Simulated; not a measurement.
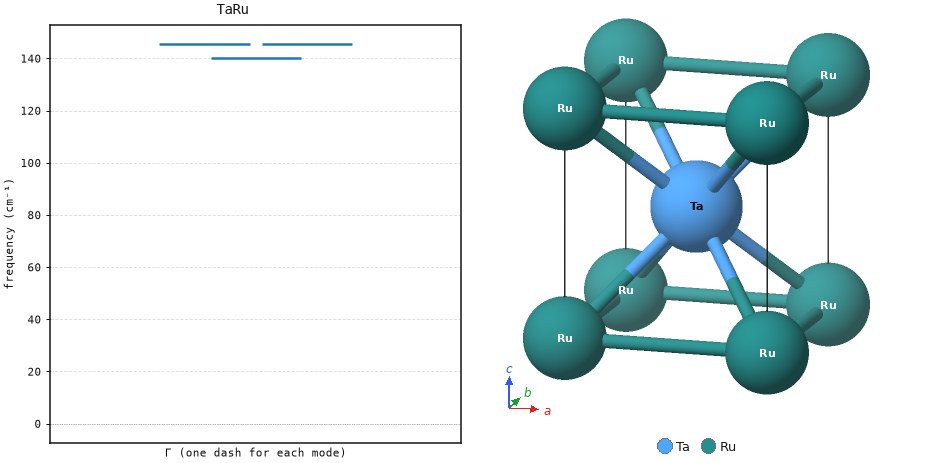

Figure. Zone-centre optical phonon frequencies (the three acoustic modes are left out) for TaRu, space group P4/mmm (No. 123). The conventional cell is drawn beside the plot.

No frequency is imaginary, so the structure is stable to these displacements (zone-boundary modes weren't tested here). The highest mode lies at 145.6 cm⁻¹. The optical modes lie at 140.3, 145.6 (×2) cm⁻¹.

Method: harmonic phonon frequencies at the zone centre with atoms at rest in the given cell, without the long-range term of polar modes, the three translations left out, imaginary frequencies are negative; plane waves with PAW datasets, Γ-centred k mesh. Level: LDA, no spin polarisation.

wave cutoff 420 eV; k mesh 14×14×12; occupations Fermi–Dirac; smearing width 0.15 eV; volume relative to the relaxed cell 1.02; phonon method linear response.

Structure:
```yaml
crystal:
  lattice:
    - [3.02558, 0.00000, 0.00000]
    - [0.00000, 3.02558, 0.00000]
    - [0.00000, 0.00000, 3.38465]
  atoms:
    - { symbol: Ta, position: [0.50000, 0.50000, 0.50000] }
    - { symbol: Ru, position: [0.00000, 0.00000, 0.00000] }
```

Note: metal sensitive to the k mesh.

Timing: the LDA phonon run behind this needed 2.1 min of wall time on one thread of Arm Neoverse V1, with a peak memory of 1 GiB. The command was `dft run input.yaml --threads 1 --pin off --max-ram 3072MiB --backend cpu --events-out ev --progress --plain --runs-dir out`. The host was shared, so the time is rough. The program was a development build.
